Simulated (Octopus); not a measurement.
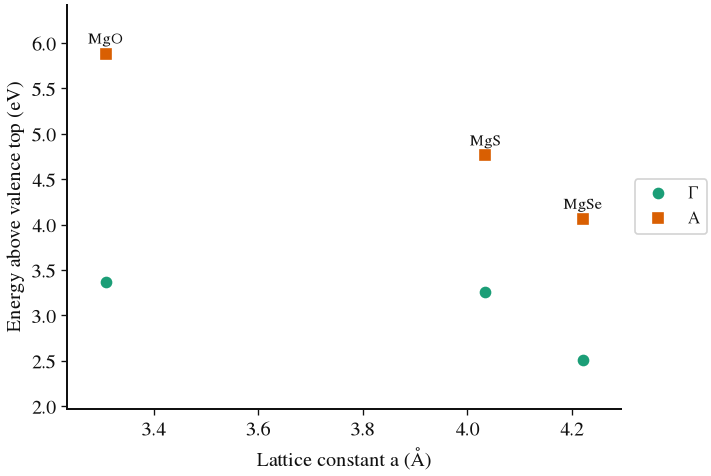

Lowest conduction level at each named k point, counted from the valence-band top at Γ, for three wurtzite crystals against the lattice constant, each in its database cell. All by Octopus with PBEsol, without spin-orbit coupling, no moments; potentials: pseudodojo_pbesol (PseudoDojo 0.4, PBEsol).

How does the value at Γ change from O to Se?

MgO 3.36, MgS 3.26 and MgSe 2.51 eV: it falls at each step to the heavier element.

With the valence top at Γ, which of these have their lowest conduction level there too?

MgO, MgS and MgSe (direct among these points).

| compound | a (Å) | k mesh | Γ (eV) | A (eV) |
| --- | --- | --- | --- | --- |
| MgO | 3.308 | 9×9×6 | 3.36 | 5.88 |
| MgS | 4.035 | 8×8×4 | 3.26 | 4.76 |
| MgSe | 4.221 | 7×7×4 | 2.51 | 4.06 |

LDA, GGA and most meta-GGA functionals understate gaps. The usual form of MgO is rocksalt. The usual form of MgS is rocksalt. MgSe: spin-orbit coupling is left out, which matters for Se. The usual form of MgSe is rocksalt. The cells aren't all at rest for this functional, so they lie at different pressures.

Run times: 3 timed runs behind this (PBEsol single point; inputs of 4 atoms) needed 13 to 18 min of wall time each, on one thread of Arm Neoverse V1 or Intel Xeon Platinum 8259CL (Skylake/Cascade Lake). Launch command: `OMP_NUM_THREADS=1 octopus > out.log`. The hosts were shared with other jobs, which can slow a run.
